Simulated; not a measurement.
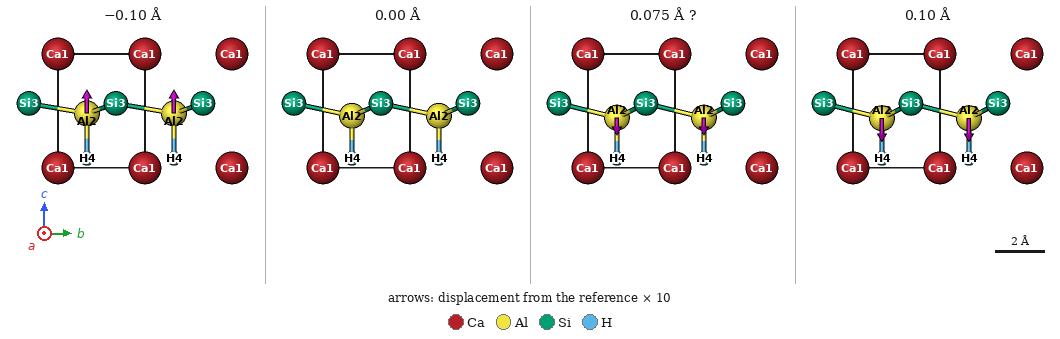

Energy scan for solid CaAlSiH (P3m1), in which the whole Al sublattice is shifted rigidly, towards the nearest copy of atom 4 (H) at 1.754 Å, all else fixed. Style: ball-and-stick. Shown: the cell of the calculation, repeated 2 × 2 × 1 with one cell outlined, along the a axis. Purple arrows: displacements from the reference.

Computed with DFT PBEsol, scalar-relativistic, plane waves, PAW. (plane-wave cutoff 420 eV; k-point mesh 9 × 9 × 8; occupations gaussian; smearing width 0.03 eV; no spin polarisation). Energies (free energies at the smearing named) are counted from the cell as listed in its source, which wasn't relaxed.

```csv
displacement (Å),ΔE (meV/cell)
−0.1000,25.8
−0.0750,14.2
−0.0500,5.7
−0.0250,0.8
0.0000,0.0
0.0250,3.8
0.0500,12.8
0.0750,?
0.0875,37.5
0.1000,49.0
```

Question: Fill in the missing row.

Answer: A straight line between the two neighbours gives 29.3 meV/cell. A cubic through the four nearest rows (0.0250, 0.0500, 0.0875, 0.1000) gives, with Lagrange weights, (−0.0667)(3.8) + (0.3333)(12.8) + (1.0667)(37.5) + (−0.3333)(49.0) = 27.7 meV/cell. The calculation gives 27.7 meV/cell, so the cubic is right to the digits shown and the straight line 1.6 meV/cell too high, as the curve bends upwards here.

The whole profile:

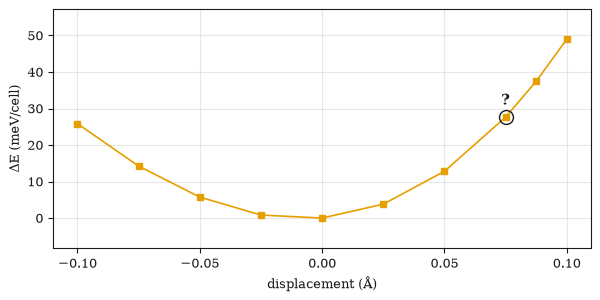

Cost: 10 of the runs behind this (PBEsol single point; inputs of 4 atoms) took 7.1 to 8.2 s of wall time each (median 7.7 s), on one thread (processor not recorded). The program was a development build.
